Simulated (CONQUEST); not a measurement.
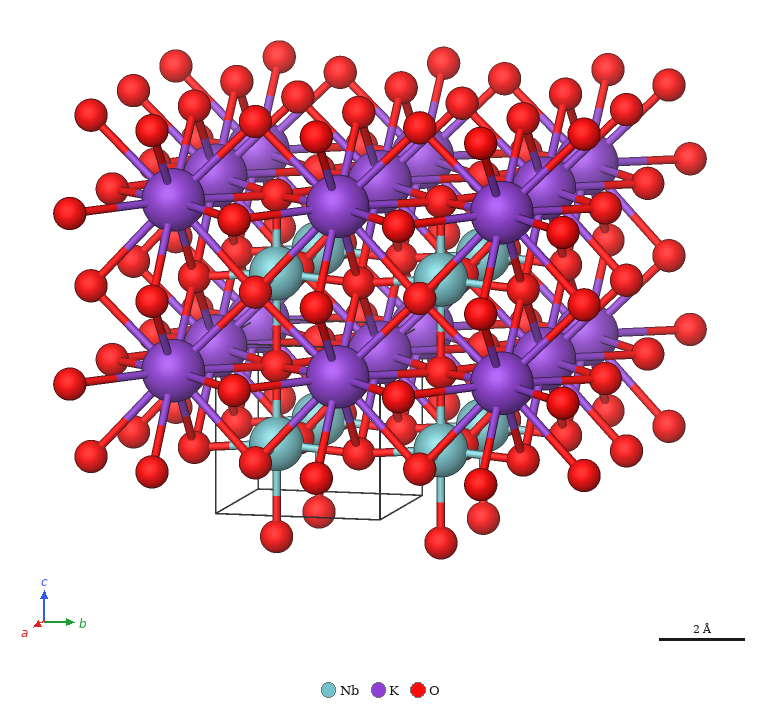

Figure 1. The structure as given in the input (ball-and-stick view of the cell of the calculation, repeated 2 × 2 × 2, seen slightly off an axis; bonded neighbours outside the cell are drawn too).

## Density-of-states run of KNbO$_{3}$

System: KNbO$_{3}$ (5 atoms in the cell).
Method: Kohn-Sham DFT of a periodic cell, LDA, PseudoDojo NC LDA, no spin polarisation (CONQUEST 1.3).

The structure derives from an entry of the Crystallography Open Database.

## The input
```
IO.Title KNbO3
IO.Coordinates coords.dat
IO.FractionalAtomicCoords T
IO.Iprint 2
IO.Iprint_init 1
General.NumberOfSpecies 3
General.PseudopotentialType hamann
AtomMove.TypeOfRun static
AtomMove.FullStress T
Grid.GridCutoff 100
DM.SolutionMethod diagon
Diag.MPMesh T
Diag.GammaCentred T
Diag.MPMeshX 6
Diag.MPMeshY 6
Diag.MPMeshZ 6
Diag.kT 0.00367493
minE.SCTolerance 1e-6
SC.MaxIters 100
IO.AtomChargeOutput T
SC.AbsResidual T
IO.writeDOS T
IO.write_proj_DOS T
IO.DumpChargeDensity T
IO.DumpESPot T
%block ChemicalSpeciesLabel
1 92.910 Nb
2 39.100 K
3 16.000 O
%endblock
```

Machine: 1 thread of AMD EPYC (Zen 5), 64 GiB of memory available, shared host.

Run as:
```bash
Conquest, then PostProcessCQ with the Process lines added to Conquest_input
```

## The program's output
```
Simulation cell dimensions:     7.5513 a0 x     7.5513 a0 x     7.6780 a0

      Atomic coordinates (a0)
         Atom         X         Y         Z  Species
            1    3.7757    3.7757    3.8390        1
            2    0.0000    0.0000    7.5398        2
            3    3.7757    0.0000    3.5319        3
            4    0.0000    3.7757    3.5319        3
            5    3.7757    3.7757    7.3401        3

         Monkhorst-Pack mesh:   6 x   6 x   6 gamma-centred
        This calculation includes non-local pseudopotentials,
         with a maximum core radius of     11.52907648

    Job title: KNbO3
    Job to be run: static calculation

    Ground state search:
      Support functions represented with PAO basis
      1:1 PAO to SF mapping
      Non-spin-polarised electrons
      Solving for the K matrix using diagonalisation
      Using Fermi-Dirac smearing

    Integration grid size:     36 x   36 x   36

    Integration grid spacing:  0.210 a0 x 0.210 a0 x 0.213 a0

    Number of species:  3
    --------------------------------------------------------
    |   #  mass (au)  Charge (e)  SF Rad (a0)  NSF  Label  |
    --------------------------------------------------------
    |   1     92.910      13.000        8.531   19  Nb     |
    |   2     39.100       9.000       11.943   14  K      |
    |   3     16.000       6.000        5.119   13  O      |
    --------------------------------------------------------
          SCF tolerance:                 0.00000100
          SCF iterations:               100

    LibXC version:  6. 2. 2
    Using the LDA functional Slater exchange
    Using the LDA functional Perdew & Wang

           radial cut-off to be used is taken to be max PAO cut-off radius for this species:    8.208479

           greatest ang. mom. for making density from PAOs:  2

           radial cut-off to be used is taken to be max PAO cut-off radius for this species:   11.529076

           greatest ang. mom. for making density from PAOs:  2

           radial cut-off to be used is taken to be max PAO cut-off radius for this species:    4.856058

           greatest ang. mom. for making density from PAOs:  2
    Minimum blocs/proc is      729. Maximum blocs/proc is      729
    set_atom_dens: In set_atomic_density, electrons :      40.000000000000
 matrix_size & matrix_size_padH =           72          72

    Screened ion int: energy:    -106.977948405460 Ha

    new_SC_potl: Starting.  Tolerance:  0.10000E-05

    PulayMixSC: Starting Pulay mixing, A_up =  0.500 A_dn =  0.500
    PulayMixSC: Spin non-polarised calculation.
          Harris-Foulkes Energy            :      -142.284852949338728 Ha
          (TS=0 as O(N) or entropic contribution is negligible)
          DFT Total Energy                 :      -141.350065857093682 Ha
          Total number of electrons        :        39.999999999999396
    PulayMixSC: Pulay iteration     1 residual:              0.59486E+01
          Harris-Foulkes Energy            :      -142.151777173826247 Ha
          GroundState Energy (E-(1/2)TS)   :      -142.152716669763095 Ha
          Free Energy (E-TS)               :      -142.153656165699942 Ha
          DFT Total Energy                 :      -141.197911908903109 Ha
          Total number of electrons        :        39.999994087852698
    PulayMixSC: Pulay iteration     2 residual:              0.13324E+00
          Harris-Foulkes Energy            :      -141.983553371825593 Ha
          (TS=0 as O(N) or entropic contribution is negligible)
          DFT Total Energy                 :      -141.948700354747587 Ha
          Total number of electrons        :        39.999992511432673
    PulayMixSC: Pulay iteration     3 residual:              0.33070E-01
          Harris-Foulkes Energy            :      -141.972633642147173 Ha
          GroundState Energy (E-(1/2)TS)   :      -141.972636626792763 Ha
          Free Energy (E-TS)               :      -141.972639611438353 Ha
          DFT Total Energy                 :      -141.971070019895421 Ha
          Total number of electrons        :        39.999987604067499
    PulayMixSC: Pulay iteration     4 residual:              0.13043E-01
          Harris-Foulkes Energy            :      -141.973891640246592 Ha
          GroundState Energy (E-(1/2)TS)   :      -141.973909811412568 Ha
          Free Energy (E-TS)               :      -141.973927982578573 Ha
          DFT Total Energy                 :      -141.965270666001231 Ha
          Total number of electrons        :        39.999981344673429
    PulayMixSC: Pulay iteration     5 residual:              0.11725E-01
          Harris-Foulkes Energy            :      -141.972009894611062 Ha
          GroundState Energy (E-(1/2)TS)   :      -141.972014568531847 Ha
          Free Energy (E-TS)               :      -141.972019242452603 Ha
          DFT Total Energy                 :      -141.971290878563764 Ha
          Total number of electrons        :        39.999981667394820
    PulayMixSC: Pulay iteration     6 residual:              0.35472E-02
          Harris-Foulkes Energy            :      -141.971836488534592 Ha
          GroundState Energy (E-(1/2)TS)   :      -141.971838919280486 Ha
          Free Energy (E-TS)               :      -141.971841350026409 Ha
          DFT Total Energy                 :      -141.971767910182251 Ha
          Total number of electrons        :        39.999983269392963
    PulayMixSC: Pulay iteration     7 residual:              0.12103E-02
          Harris-Foulkes Energy            :      -141.971817701490636 Ha
          GroundState Energy (E-(1/2)TS)   :      -141.971820545188024 Ha
          Free Energy (E-TS)               :      -141.971823388885412 Ha
          DFT Total Energy                 :      -141.971817338983300 Ha
          Total number of electrons        :        39.999982996189978
    PulayMixSC: Pulay iteration     8 residual:              0.94307E-04
          Harris-Foulkes Energy            :      -141.971817793550997 Ha
          GroundState Energy (E-(1/2)TS)   :      -141.971820608616611 Ha
          Free Energy (E-TS)               :      -141.971823423682224 Ha
          DFT Total Energy                 :      -141.971817791951906 Ha
          Total number of electrons        :        39.999983139097104
    PulayMixSC: Pulay iteration     9 residual:              0.12768E-04
          Harris-Foulkes Energy            :      -141.971817767681188 Ha
          GroundState Energy (E-(1/2)TS)   :      -141.971820581814740 Ha
          Free Energy (E-TS)               :      -141.971823395948320 Ha
          DFT Total Energy                 :      -141.971817767646996 Ha
          Total number of electrons        :        39.999983550998095
    PulayMixSC: Pulay iteration    10 residual:              0.28380E-05
          Harris-Foulkes Energy            :      -141.971817771345343 Ha
          GroundState Energy (E-(1/2)TS)   :      -141.971820585644252 Ha
          Free Energy (E-TS)               :      -141.971823399943162 Ha
          DFT Total Energy                 :      -141.971817771340568 Ha
          Total number of electrons        :        39.999983628423315
    PulayMixSC: Pulay iteration    11 residual:              0.56419E-06
    PulayMixSC: Reached SCF tolerance of  0.56419E-06 after     11 iterations
      | Number of electrons      =        39.999984
      |* band energy as 2Tr[K.H] =       -33.364909071188151 Ha
      |  screened ion-ion energy =      -106.977948405459713 Ha
      |  Ha correction           =         0.263698917721929 Ha
      |  XC correction           =        -1.892657849080560 Ha
      | GS Energy as E-(1/2)TS   =      -141.971820585644252 Ha
      | Free Energy as E-TS      =      -141.971823399943162 Ha
      |* Harris-Foulkes energy   =      -141.971817771345343 Ha
      |* DFT total energy        =      -141.971817771340568 Ha
      |  estimated accuracy      =        -0.000000000004775 Ha
    get_E_and_F: Change in energy during last step of electronic optimisation: -0.36642E-08

    BIBLIOGRAPHY: Please consider citing the following references in the conquest.bib file

    CONQUEST:         Bowler2002pt, Miyazaki2004, Nakata2020
    Basis:            Bowler2019
    DM:               Bowler:2006xr
    Pseudopotentials: Hamann2013, Bowler2019
    XC references from LibXC:
      P. A. M. Dirac.,  Math. Proc. Cambridge Philos. Soc. 26, 376 (1930)
```

## File coords.dat
```
    7.5513455940     0.0000000000     0.0000000000
    0.0000000000     7.5513455940     0.0000000000
    0.0000000000     0.0000000000     7.6779572444
5
  0.5000000000   0.5000000000   0.5000000000 1 T T T
  0.0000000000   0.0000000000   0.9820000000 2 T T T
  0.5000000000   0.0000000000   0.4600000000 3 T T T
  0.0000000000   0.5000000000   0.4600000000 3 T T T
  0.5000000000   0.5000000000   0.9560000000 3 T T T
```

## File PostProcessCQ.log
```
CONQUEST charge density conversion and STM image simulation

D. R. Bowler (UCL) and A. Nakata (NIMS)

  Creating projected density of states (pDOS); also generating DOS

  Calculating density of states (DOS)
    Reading k-points from eigenvalues file, not setting from input file
    Fermi level:     -0.29462 Ha   (=    -8.017 eV)
  Reading bands between   -0.100E+13Ha and    0.100E+13Ha
  Bands     1 to    72 were written out by CONQUEST
  DOS lower limit set by user:     -1.09460 Ha
  DOS upper limit set by user:      0.20540 Ha
  Sigma set by user:     0.003000 Ha
  Dividing DOS into   501 bins of width     0.002648 Ha
 iDOS_low is    4.9999999990000061
  DOS between      -1.107 Ha and Ef integrates to       30.000 electrons
  DOS between      -1.107 Ha and       0.217 Ha integrates to       53.918 electrons

  Calculating projected density of states (DOS)
    Resolving in l
    Producing pDOS for all atoms in cell
  Opening block file: hilbert_make_blk.dat
  Original run on        1 processors
  Results of integrating pDOS between      -1.107 and       0.217 Ha (electrons per atom).
       Atom       Total        l=0        l=1        l=2
          1       3.822      0.192      0.806      2.823
          2       6.253      0.036      5.881      0.336
          3       6.664      1.848      4.806      0.010
          4       6.664      1.848      4.806      0.010
          5       6.598      1.837      4.747      0.013
  Integrated pDOS:      30.000 electrons
```

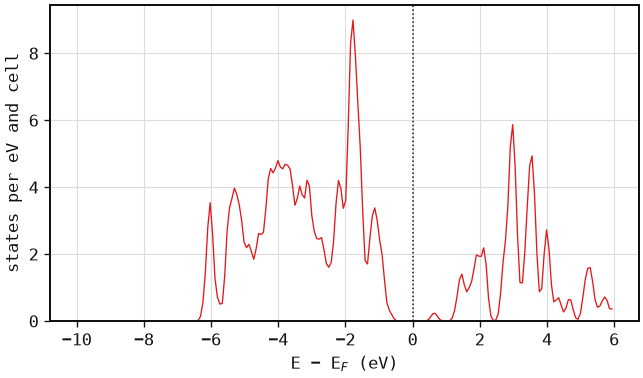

Figure 2. Density of states from the levels on the mesh of the run, whose fine structure reflects that mesh, with energies from the Fermi level of the run. At the top of the window the curve may fall because the computed bands end.

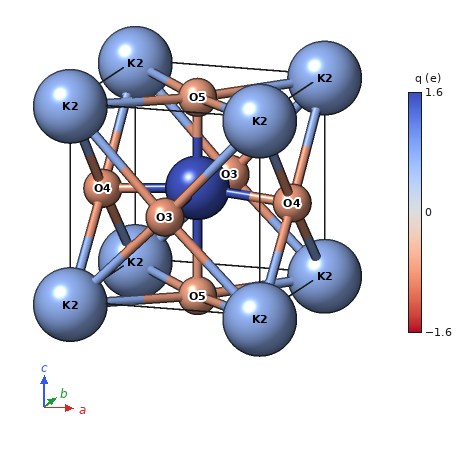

Figure 3. Mulliken charges, as the colour of each atom (ball-and-stick view of the cell of the calculation, seen slightly off an axis; atoms are numbered from 1 in the order of the input). By element: Nb +1.51, K +0.69 and O −0.75 to −0.70 e.

## Results in brief

```tsv
quantity	value
outcome	converged
space group (tolerance 0.01 Å)	P4mm (99)
electrons treated	40
free energy	−3863.2501 eV
Fermi energy of the self-consistent step	−8.017 eV
gap on the k-point mesh	1.26 eV
wall time	3.4 min
peak memory	0.72 GiB
```

## Remarks

Settings chosen away from the usual ones: SC.AbsResidual set to T.
